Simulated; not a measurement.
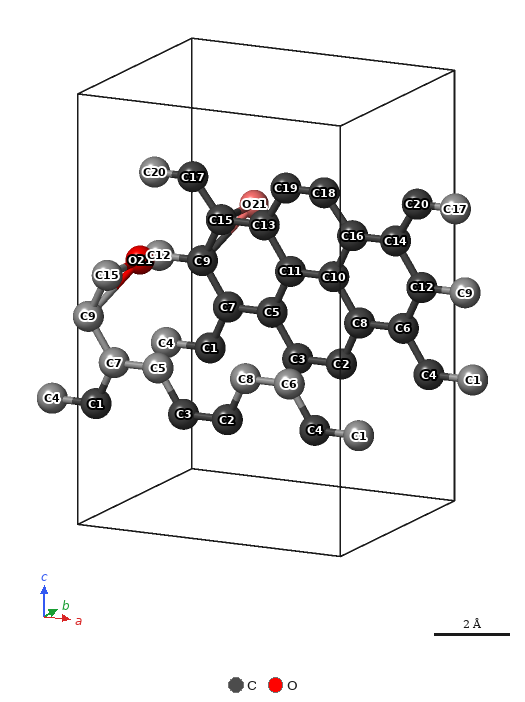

Figure 1. The structure as given in the input (ball-and-stick view of the cell of the calculation, with the vacuum cut short, seen slightly off an axis; neighbours outside the cell are drawn fainter; atoms are numbered from 1 in the order of the input).

## Run report: C20O, geometry relaxation (part 1 of 3)

The run: geometry relaxation of C20O (slab, 21 atoms in the cell). Method and program: DFT PBE, scalar-relativistic, plane waves, PAW, PAW set soft_1, no spin polarisation.

The structure derives from a Materials Project entry. The run did not end well. The input holds or restrains some coordinates. Figures and captions count atoms from 1; the log counts them from 0 in places.

Input file:
```yaml
crystal:
  lattice:
    - [8.5436715405, 0.0, 0.0]
    - [-2.1359178851, 8.6110540208, 0.0]
    - [0.0, 0.0, 20.2788032239]
  atoms:
    - { symbol: C, position: [0.0782061927, 0.9794914374, 0.197250299] }
    - { symbol: C, position: [0.5782061927, 0.9794914374, 0.197250299] }
    - { symbol: C, position: [0.411539526, 0.9794914374, 0.197250299] }
    - { symbol: C, position: [0.911539526, 0.9794914374, 0.197250299] }
    - { symbol: C, position: [0.3230790521, 0.9589828748, 0.2574344206] }
    - { symbol: C, position: [0.823079052, 0.9589828748, 0.2574344206] }
    - { symbol: C, position: [0.1564123854, 0.9589828748, 0.2574344206] }
    - { symbol: C, position: [0.6564123854, 0.9589828748, 0.2574344206] }
    - { symbol: C, position: [0.0669022322, 0.9383832545, 0.3175270258] }
    - { symbol: C, position: [0.5669022322, 0.9383832545, 0.3175270258] }
    - { symbol: C, position: [0.4022890672, 0.9383830569, 0.3175270292] }
    - { symbol: C, position: [0.9022890672, 0.9383830569, 0.3175270292] }
    - { symbol: C, position: [0.3111132839, 0.9176696404, 0.3778998177] }
    - { symbol: C, position: [0.8111132839, 0.9176696404, 0.3778998177] }
    - { symbol: C, position: [0.1477212297, 0.9176696493, 0.3778997293] }
    - { symbol: C, position: [0.6477212297, 0.9176696493, 0.3778997293] }
    - { symbol: C, position: [0.0473700365, 0.898797004, 0.4329048735] }
    - { symbol: C, position: [0.5473700365, 0.898797004, 0.4329048735] }
    - { symbol: C, position: [0.4020265048, 0.8987962851, 0.4329053903] }
    - { symbol: C, position: [0.9020265048, 0.8987962851, 0.4329053903] }
    - { symbol: O, position: [0.1723700365, 1.148797004, 0.3822866972] }
basis:
  ecutwfc: 420
kpoints:
  mp_grid: { grid: [4, 3, 1] }
hamiltonian:
  xc: pbe
  pseudopotentials: { kind: paw, paw: { folder: soft_1 } }
scf:
  occupations: { method: gaussian, width: 0.1 }
output:
  forces: true
  eigenvalues: true
relax:
  adjacent_minimum: "off"
  f_tol: 0.025
  max_steps: 16
  constraints:
    - { sites: [0, 1, 2, 3, 4, 5, 6, 7, 8, 9, 10, 11, 12, 13, 14, 15, 16, 17, 18, 19] }
    - { sites: [20], fix: xy }
efield:
  axis: 3
  dipole_correction: true
  ramp_width: 0.04
```

Run on 4 threads of Arm Neoverse V1, 24 GiB of memory available, shared host.

Launch command:
```bash
dft run input.yaml --threads 4 --pin off --max-ram 12288MiB --backend cpu --events-out ev --progress --plain --runs-dir out
```

Output:
```
Engine: dft, aarch64-unknown-linux-gnu
Pseudopotentials: kind: paw
Pseudopotential: C, paw, valence charge 4, recommended cutoff 420 eV (normal), [file]
Pseudopotential: O, paw, valence charge 6, recommended cutoff 420 eV (normal), [file]
Functional definition: PBE
  parameter kappa = 0.804
  parameter beta = 0.06672455060314922
  exchange = pbe_x(kappa = kappa, mu = beta*pi^2/3)
  correlation = pbe_c(beta = beta)
Crystal: 21 atoms, lattice volume = 1491.912 Å³
Basis set: ecut = 420 eV, 29123 PW (Γ), exchange–correlation on 120×120×288 points (8 copies of the dense FFT grid, shifted against one another)
Bands: 64, of which v1, the nominal top of the filled ones, is band 43 counted from 1 (42 counted from 0)
Symmetry: 1 space group operations
Space group: P1 (ITA 1), of the structure as read, at distance tolerance 1.1e-4 Å
k-points: 7 of 12 (time reversal used)
Non-local potential: C, projectors of the file, l = 0: 2, l = 1: 2, l = 2: 1
Non-local potential: O, projectors of the file, l = 0: 2, l = 1: 2, l = 2: 1
PAW form: soft (Blöchl's): semilocal exchange-correlation on the pseudo side does not see the compensation charge
PAW one-centre angular grid: C, 110 points (default); XC on 64 Gauss nodes
PAW one-centre angular grid: O, 110 points (default); XC on 64 Gauss nodes
Initial density: superposition of atomic densities (neutral atoms: chi_scale 0, normalization atom)
Initial wavefunctions: pseudopotential atomic-orbital guess
Functional: x = pbe(κ = 0.804, μ = 0.2195149727645171), c = pbe(β = 0.06672455060314922)
SCF iter   1: F=—  HF=-5573.500160 eV  |F-HF|=—  |Δ(HF+E_count)|=         —  Δρ=4.83e-2  dr2=3.28e1  ethr=3.10e-3  p=0.000 e·Å  D=1.11e-7 V/Å  ΔV_dip=-0.00 eV  dr2_dipole=1.50e-1  V_vac-E_F(+/−)=8.59/8.59 eV  ⟨swp⟩=13.7  Hψ=3008  notcnv=0  defer=38
efield: sawtooth ramp at fractional position 0.7951 (placed from the atoms, in the widest stretch of the axis that holds none; the zero of the levels goes with the place), width 0.0400; the density the first Hamiltonian is built on has a dipole p = 0.000 e·Å; the dipole correction subtracts the counter field D = 1.11e-7 V/Å, which shifts the + side's vacuum level by -0.00 eV against the − side's; the planar-averaged density in the ramp window peaks in size at 2.2e-7 e/Å³
preconditioner: auto → LDOS  [insulator: Δε(μ)=0.250 eV  Ē_g=13.094 eV  σ=0.100 eV  W_gap=0.92  n_scr=118 (ndim 8)  ℏωp=8.7 eV  f_vac=0.770  D(μ)=1.19/eV (n_scr^D=2)  ε∞_Penn≈1.4  β→1.0]
SCF iter   2: F=—  HF=-5565.986718 eV  |F-HF|=—  |Δ(HF+E_count)|=    7.51e0  Δρ=3.79e-2  dr2=3.24e1  ethr=3.10e-3  p=0.292 e·Å  D=3.54e-2 V/Å  ΔV_dip=-0.72 eV  dr2_dipole=8.74e-1  V_vac-E_F(+/−)=3.86/4.58 eV  ⟨swp⟩=4.0  Hψ=1173  notcnv=0  defer=105
SCF iter   3: F=—  HF=-5561.330082 eV  |F-HF|=—  |Δ(HF+E_count)|=    4.66e0  Δρ=6.60e-3  dr2=3.69e-1  ethr=3.10e-3  p=0.116 e·Å  D=1.41e-2 V/Å  ΔV_dip=-0.29 eV  dr2_dipole=5.18e-4  V_vac-E_F(+/−)=6.10/6.39 eV  ⟨swp⟩=3.0  Hψ=1018  notcnv=0  defer=79
SCF iter   4: F=—  HF=-5561.306566 eV  |F-HF|=—  |Δ(HF+E_count)|=   2.35e-2  Δρ=1.90e-3  dr2=7.11e-2  ethr=4.30e-4  p=0.119 e·Å  D=1.45e-2 V/Å  ΔV_dip=-0.29 eV  dr2_dipole=3.34e-4  V_vac-E_F(+/−)=5.95/6.25 eV  ⟨swp⟩=2.0  Hψ=681  notcnv=0  defer=79
SCF iter   5: F=—  HF=-5561.304619 eV  |F-HF|=—  |Δ(HF+E_count)|=   1.95e-3  Δρ=1.10e-3  dr2=2.31e-2  ethr=8.27e-5  p=0.126 e·Å  D=1.53e-2 V/Å  ΔV_dip=-0.31 eV  dr2_dipole=8.43e-6  V_vac-E_F(+/−)=5.91/6.22 eV  ⟨swp⟩=2.0  Hψ=553  notcnv=0  defer=79
SCF iter   6: F=—  HF=-5561.303125 eV  |F-HF|=—  |Δ(HF+E_count)|=   1.49e-3  Δρ=4.12e-4  dr2=3.99e-3  ethr=2.69e-5  p=0.128 e·Å  D=1.55e-2 V/Å  ΔV_dip=-0.31 eV  dr2_dipole=5.88e-5  V_vac-E_F(+/−)=5.89/6.20 eV  ⟨swp⟩=2.0  Hψ=566  notcnv=0  defer=79
SCF iter   7: F=—  HF=-5561.303089 eV  |F-HF|=—  |Δ(HF+E_count)|=   3.51e-5  Δρ=1.47e-4  dr2=4.97e-4  ethr=4.64e-6  p=0.129 e·Å  D=1.56e-2 V/Å  ΔV_dip=-0.32 eV  dr2_dipole=2.33e-5  V_vac-E_F(+/−)=5.88/6.20 eV  ⟨swp⟩=2.4  Hψ=587  notcnv=0  defer=79
SCF iter   8: F=—  HF=-5561.303394 eV  |F-HF|=—  |Δ(HF+E_count)|=   3.04e-4  Δρ=7.34e-5  dr2=1.00e-4  ethr=5.78e-7  p=0.130 e·Å  D=1.58e-2 V/Å  ΔV_dip=-0.32 eV  dr2_dipole=9.48e-7  V_vac-E_F(+/−)=5.88/6.20 eV  ⟨swp⟩=2.0  Hψ=557  notcnv=0  defer=79
SCF iter   9: F=—  HF=-5561.303452 eV  |F-HF|=—  |Δ(HF+E_count)|=   5.86e-5  Δρ=4.37e-5  dr2=3.45e-5  ethr=1.17e-7  p=0.130 e·Å  D=1.58e-2 V/Å  ΔV_dip=-0.32 eV  dr2_dipole=3.65e-7  V_vac-E_F(+/−)=5.88/6.20 eV  ⟨swp⟩=1.6  Hψ=504  notcnv=0  defer=79
SCF iter  10: F=-5561.303456 eV  HF=-5561.303457 eV  |F-HF|=3.22e-7  |Δ(HF+E_count)|=   4.08e-6  Δρ=1.76e-5  dr2=5.52e-6  ethr=1.82e-8  p=0.130 e·Å  D=1.58e-2 V/Å  ΔV_dip=-0.32 eV  dr2_dipole=1.53e-7  V_vac-E_F(+/−)=5.88/6.20 eV  ⟨swp⟩=30.0  Hψ=3652  notcnv=0
SCF 1 converged in 10 iterations: F = -5561.303456 eV  dr2 = 5.52e-6
  greatest PAW one-centre occupation: 0.885 electrons in one spin orbital (limit 2), on the O atom at site 20 (counted from 0), in its partial waves of l = 0
relax step   1: F+E_penalty+E_count = -5561.30345618 eV  Δ(F+E_penalty+E_count) = +0.000e0 eV  max|allowed force component| = 2.099e-1 eV/Å  Δτ_max = 0.0000 Å  (10 SCF iters, dr2 threshold 1.56e-5 eV, accepted)
Initial density: handed on by an earlier stage of this run
Initial wavefunctions: those handed on with the density
iter 1 solved again at ethr=6.56e-5 eV; its pass at ethr=3.10e-3 eV (dr2=5.64e-2 eV) is discarded
SCF iter   1: F=—  HF=-5561.325380 eV  |F-HF|=—  |Δ(HF+E_count)|=         —  Δρ=3.41e-3  dr2=5.49e-2  ethr=6.56e-5  p=0.130 e·Å  D=1.58e-2 V/Å  ΔV_dip=-0.32 eV  dr2_dipole=1.55e-3  V_vac-E_F(+/−)=5.85/6.18 eV  ⟨swp⟩=1.0  Hψ=1119  notcnv=0  defer=85
efield: sawtooth ramp at fractional position 0.7951 (handed on by an earlier solve), width 0.0400; the density the first Hamiltonian is built on has a dipole p = 0.130 e·Å; the dipole correction subtracts the counter field D = 1.58e-2 V/Å, which shifts the + side's vacuum level by -0.32 eV against the − side's; the planar-averaged density in the ramp window peaks in size at 4.5e-7 e/Å³
preconditioner: auto → LDOS  [insulator: Δε(μ)=0.158 eV  Ē_g=12.085 eV  σ=0.100 eV  W_gap=0.73  n_scr=118 (ndim 8)  ℏωp=8.9 eV  f_vac=0.790  D(μ)=7.91/eV (n_scr^D=32)  ε∞_Penn≈1.5  β→1.0]
SCF iter   2: F=—  HF=-5561.324005 eV  |F-HF|=—  |Δ(HF+E_count)|=   1.37e-3  Δρ=2.29e-3  dr2=2.61e-2  ethr=6.38e-5  p=0.140 e·Å  D=1.69e-2 V/Å  ΔV_dip=-0.34 eV  dr2_dipole=4.18e-4  V_vac-E_F(+/−)=5.85/6.19 eV  ⟨swp⟩=2.0  Hψ=625  notcnv=0  defer=85
SCF iter   3: F=—  HF=-5561.322057 eV  |F-HF|=—  |Δ(HF+E_count)|=   1.95e-3  Δρ=9.42e-4  dr2=4.47e-3  ethr=3.03e-5  p=0.141 e·Å  D=1.71e-2 V/Å  ΔV_dip=-0.35 eV  dr2_dipole=7.86e-6  V_vac-E_F(+/−)=5.85/6.19 eV  ⟨swp⟩=2.0  Hψ=625  notcnv=0  defer=85
SCF iter   4: F=—  HF=-5561.322267 eV  |F-HF|=—  |Δ(HF+E_count)|=   2.10e-4  Δρ=2.20e-4  dr2=4.72e-4  ethr=5.20e-6  p=0.143 e·Å  D=1.74e-2 V/Å  ΔV_dip=-0.35 eV  dr2_dipole=2.50e-5  V_vac-E_F(+/−)=5.84/6.19 eV  ⟨swp⟩=1.3  Hψ=359  notcnv=0  defer=85
SCF iter   5: F=—  HF=-5561.322271 eV  |F-HF|=—  |Δ(HF+E_count)|=   3.95e-6  Δρ=4.93e-5  dr2=4.92e-5  ethr=5.49e-7  p=0.145 e·Å  D=1.75e-2 V/Å  ΔV_dip=-0.36 eV  dr2_dipole=2.98e-6  V_vac-E_F(+/−)=5.84/6.19 eV  ⟨swp⟩=2.3  Hψ=516  notcnv=0  defer=85
SCF iter   6: F=—  HF=-5561.322321 eV  |F-HF|=—  |Δ(HF+E_count)|=   5.04e-5  Δρ=2.18e-5  dr2=8.09e-6  ethr=5.72e-8  p=0.145 e·Å  D=1.76e-2 V/Å  ΔV_dip=-0.36 eV  dr2_dipole=5.02e-7  V_vac-E_F(+/−)=5.84/6.19 eV  ⟨swp⟩=2.3  Hψ=565  notcnv=0  defer=85
SCF iter   7: F=-5561.322325 eV  HF=-5561.322318 eV  |F-HF|=7.23e-6  |Δ(HF+E_count)|=   3.06e-6  Δρ=9.05e-6  dr2=1.66e-6  ethr=3.20e-9  p=0.146 e·Å  D=1.77e-2 V/Å  ΔV_dip=-0.36 eV  dr2_dipole=4.05e-8  V_vac-E_F(+/−)=5.84/6.19 eV  ⟨swp⟩=17.0  Hψ=2486  notcnv=0
SCF 2 converged in 7 iterations: F = -5561.322325 eV  dr2 = 1.66e-6
relax step   2: F+E_penalty+E_count = -5561.32232519 eV  Δ(F+E_penalty+E_count) = -1.887e-2 eV  max|allowed force component| = 2.471e-1 eV/Å  Δτ_max = 0.0823 Å  (7 SCF iters, dr2 threshold 2.75e-6 eV, accepted)
[... from here on the SCF iterations and repeated set-up lines of each step are left out, up to the last step ...]
SCF 3 converged in 8 iterations: F = -5561.375146 eV  dr2 = 2.69e-6
relax step   3: F+E_penalty+E_count = -5561.37514565 eV  Δ(F+E_penalty+E_count) = -5.282e-2 eV  max|allowed force component| = 2.788e-1 eV/Å  Δτ_max = 0.1950 Å  (8 SCF iters, dr2 threshold 3.82e-6 eV, accepted)
SCF 4 converged in 8 iterations: F = -5561.425415 eV  dr2 = 1.94e-6
relax step   4: F+E_penalty+E_count = -5561.42541547 eV  Δ(F+E_penalty+E_count) = -5.027e-2 eV  max|allowed force component| = 2.275e-1 eV/Å  Δτ_max = 0.1950 Å  (8 SCF iters, dr2 threshold 7.77e-5 eV, accepted)
SCF 5 converged in 8 iterations: F = -5561.463381 eV  dr2 = 5.42e-6
relax step   5: F+E_penalty+E_count = -5561.46338058 eV  Δ(F+E_penalty+E_count) = -3.797e-2 eV  max|allowed force component| = 1.708e-1 eV/Å  Δτ_max = 0.1950 Å  (8 SCF iters, dr2 threshold 3.44e-5 eV, accepted)
SCF 6 converged in 8 iterations: F = -5561.499447 eV  dr2 = 8.04e-6
relax step   6: F+E_penalty+E_count = -5561.49944739 eV  Δ(F+E_penalty+E_count) = -3.607e-2 eV  max|allowed force component| = 2.263e-1 eV/Å  Δτ_max = 0.1950 Å  (8 SCF iters, dr2 threshold 1.64e-5 eV, accepted)
SCF 7 converged in 8 iterations: F = -5561.561482 eV  dr2 = 1.71e-5
relax step   7: F+E_penalty+E_count = -5561.56148159 eV  Δ(F+E_penalty+E_count) = -6.203e-2 eV  max|allowed force component| = 4.265e-1 eV/Å  Δτ_max = 0.1950 Å  (8 SCF iters, dr2 threshold 2.89e-5 eV, accepted)
SCF 8 converged in 8 iterations: F = -5561.664979 eV  dr2 = 5.82e-6
relax step   8: F+E_penalty+E_count = -5561.66497899 eV  Δ(F+E_penalty+E_count) = -1.035e-1 eV  max|allowed force component| = 6.149e-1 eV/Å  Δτ_max = 0.1950 Å  (8 SCF iters, dr2 threshold 1.00e-4 eV, accepted)
SCF 9 converged in 7 iterations: F = -5561.790211 eV  dr2 = 5.62e-6
relax step   9: F+E_penalty+E_count = -5561.79021056 eV  Δ(F+E_penalty+E_count) = -1.252e-1 eV  max|allowed force component| = 6.343e-1 eV/Å  Δτ_max = 0.1950 Å  (7 SCF iters, dr2 threshold 1.00e-4 eV, accepted)
SCF 10 converged in 7 iterations: F = -5561.898227 eV  dr2 = 2.15e-6
relax step  10: F+E_penalty+E_count = -5561.89822657 eV  Δ(F+E_penalty+E_count) = -1.080e-1 eV  max|allowed force component| = 4.415e-1 eV/Å  Δτ_max = 0.1950 Å  (7 SCF iters, dr2 threshold 1.00e-4 eV, accepted)
SCF 11 converged in 7 iterations: F = -5561.955536 eV  dr2 = 1.77e-6
relax step  11: F+E_penalty+E_count = -5561.95553575 eV  Δ(F+E_penalty+E_count) = -5.731e-2 eV  max|allowed force component| = 1.518e-1 eV/Å  Δτ_max = 0.1950 Å  (7 SCF iters, dr2 threshold 9.45e-5 eV, accepted)
SCF 12 converged in 7 iterations: F = -5561.964736 eV  dr2 = 2.24e-6
relax step  12: F+E_penalty+E_count = -5561.96473562 eV  Δ(F+E_penalty+E_count) = -9.200e-3 eV  max|allowed force component| = 7.655e-2 eV/Å  Δτ_max = 0.0846 Å  (7 SCF iters, dr2 threshold 2.72e-6 eV, accepted)
SCF 13 converged in 10 iterations: F = -5561.990484 eV  dr2 = 2.20e-7
relax step  13: F+E_penalty+E_count = -5561.99048395 eV  Δ(F+E_penalty+E_count) = -2.575e-2 eV  max|allowed force component| = 2.911e-1 eV/Å  Δτ_max = 0.2000 Å  (10 SCF iters, dr2 threshold 6.92e-7 eV, accepted)
SCF 14 converged in 8 iterations: F = -5562.122442 eV  dr2 = 3.19e-6
relax step  14: F+E_penalty+E_count = -5562.12244171 eV  Δ(F+E_penalty+E_count) = -1.320e-1 eV  max|allowed force component| = 1.087e0 eV/Å  Δτ_max = 0.2000 Å  (8 SCF iters, dr2 threshold 2.16e-5 eV, accepted)
SCF 15 converged in 8 iterations: F = -5562.415717 eV  dr2 = 1.00e-5
relax step  15: F+E_penalty+E_count = -5562.41571668 eV  Δ(F+E_penalty+E_count) = -2.933e-1 eV  max|allowed force component| = 1.765e0 eV/Å  Δτ_max = 0.2000 Å  (8 SCF iters, dr2 threshold 1.00e-4 eV, accepted)
iter 1 solved again at ethr=2.65e-4 eV; its pass at ethr=3.10e-3 eV (dr2=2.28e-1 eV) is discarded
SCF iter   1: F=—  HF=-5562.810225 eV  |F-HF|=—  |Δ(HF+E_count)|=         —  Δρ=6.38e-3  dr2=2.11e-1  ethr=2.65e-4  p=0.294 e·Å  D=3.57e-2 V/Å  ΔV_dip=-0.72 eV  dr2_dipole=8.33e-4  V_vac-E_F(+/−)=5.48/6.21 eV  ⟨swp⟩=1.0  Hψ=1484  notcnv=0  defer=97
efield: sawtooth ramp at fractional position 0.7951 (handed on by an earlier solve), width 0.0400; the density the first Hamiltonian is built on has a dipole p = 0.294 e·Å; the dipole correction subtracts the counter field D = 3.57e-2 V/Å, which shifts the + side's vacuum level by -0.72 eV against the − side's; the planar-averaged density in the ramp window peaks in size at 4.8e-7 e/Å³
preconditioner: auto → LDOS  [insulator: Δε(μ)=0.222 eV  Ē_g=12.268 eV  σ=0.100 eV  W_gap=0.88  n_scr=118 (ndim 8)  ℏωp=8.9 eV  f_vac=0.793  D(μ)=3.74/eV (n_scr^D=4)  ε∞_Penn≈1.5  β→1.0]
SCF iter   2: F=—  HF=-5562.802063 eV  |F-HF|=—  |Δ(HF+E_count)|=   8.16e-3  Δρ=2.29e-3  dr2=5.54e-2  ethr=2.45e-4  p=0.318 e·Å  D=3.85e-2 V/Å  ΔV_dip=-0.78 eV  dr2_dipole=1.11e-3  V_vac-E_F(+/−)=5.45/6.24 eV  ⟨swp⟩=2.0  Hψ=684  notcnv=0  defer=97
SCF iter   3: F=—  HF=-5562.796712 eV  |F-HF|=—  |Δ(HF+E_count)|=   5.35e-3  Δρ=7.26e-4  dr2=8.57e-3  ethr=6.44e-5  p=0.306 e·Å  D=3.71e-2 V/Å  ΔV_dip=-0.75 eV  dr2_dipole=1.14e-5  V_vac-E_F(+/−)=5.47/6.22 eV  ⟨swp⟩=2.0  Hψ=555  notcnv=0  defer=97
SCF iter   4: F=—  HF=-5562.795971 eV  |F-HF|=—  |Δ(HF+E_count)|=   7.41e-4  Δρ=2.79e-4  dr2=1.64e-3  ethr=9.97e-6  p=0.305 e·Å  D=3.71e-2 V/Å  ΔV_dip=-0.75 eV  dr2_dipole=1.55e-6  V_vac-E_F(+/−)=5.47/6.22 eV  ⟨swp⟩=2.0  Hψ=574  notcnv=0  defer=97
SCF iter   5: F=—  HF=-5562.795785 eV  |F-HF|=—  |Δ(HF+E_count)|=   1.86e-4  Δρ=8.65e-5  dr2=1.73e-4  ethr=1.91e-6  p=0.306 e·Å  D=3.71e-2 V/Å  ΔV_dip=-0.75 eV  dr2_dipole=2.97e-8  V_vac-E_F(+/−)=5.47/6.22 eV  ⟨swp⟩=2.0  Hψ=505  notcnv=0  defer=97
SCF iter   6: F=—  HF=-5562.795836 eV  |F-HF|=—  |Δ(HF+E_count)|=   5.16e-5  Δρ=3.73e-5  dr2=2.91e-5  ethr=2.01e-7  p=0.306 e·Å  D=3.71e-2 V/Å  ΔV_dip=-0.75 eV  dr2_dipole=1.09e-7  V_vac-E_F(+/−)=5.47/6.22 eV  ⟨swp⟩=2.3  Hψ=567  notcnv=0  defer=97
SCF iter   7: F=—  HF=-5562.795808 eV  |F-HF|=—  |Δ(HF+E_count)|=   2.84e-5  Δρ=1.78e-5  dr2=6.58e-6  ethr=3.39e-8  p=0.306 e·Å  D=3.71e-2 V/Å  ΔV_dip=-0.75 eV  dr2_dipole=5.19e-10  V_vac-E_F(+/−)=5.47/6.22 eV  ⟨swp⟩=2.3  Hψ=683  notcnv=0  defer=97
SCF iter   8: F=—  HF=-5562.795815 eV  |F-HF|=—  |Δ(HF+E_count)|=   7.03e-6  Δρ=6.54e-6  dr2=8.31e-7  ethr=7.65e-9  p=0.306 e·Å  D=3.71e-2 V/Å  ΔV_dip=-0.75 eV  dr2_dipole=2.59e-9  V_vac-E_F(+/−)=5.47/6.22 eV  ⟨swp⟩=2.0  Hψ=429  notcnv=0  defer=97
SCF iter   9: F=-5562.795817 eV  HF=-5562.795817 eV  |F-HF|=7.48e-7  |Δ(HF+E_count)|=   1.89e-6  Δρ=2.45e-6  dr2=8.90e-8  ethr=1.16e-10  p=0.306 e·Å  D=3.71e-2 V/Å  ΔV_dip=-0.75 eV  dr2_dipole=1.07e-10  V_vac-E_F(+/−)=5.47/6.22 eV  ⟨swp⟩=17.4  Hψ=2756  notcnv=0
SCF 16 converged in 9 iterations: F = -5562.795817 eV  dr2 = 8.90e-8
relax step  16: F+E_penalty+E_count = -5562.79581740 eV  Δ(F+E_penalty+E_count) = -3.801e-1 eV  max|allowed force component| = 1.960e0 eV/Å  Δτ_max = 0.2000 Å  (9 SCF iters, accepted)
```

Cost: the PBE relaxation behind this (21 atoms in its input) lasted 5.1 min of wall time on 4 threads of Arm Neoverse V1. The machine was shared with other jobs. The program was a development build.
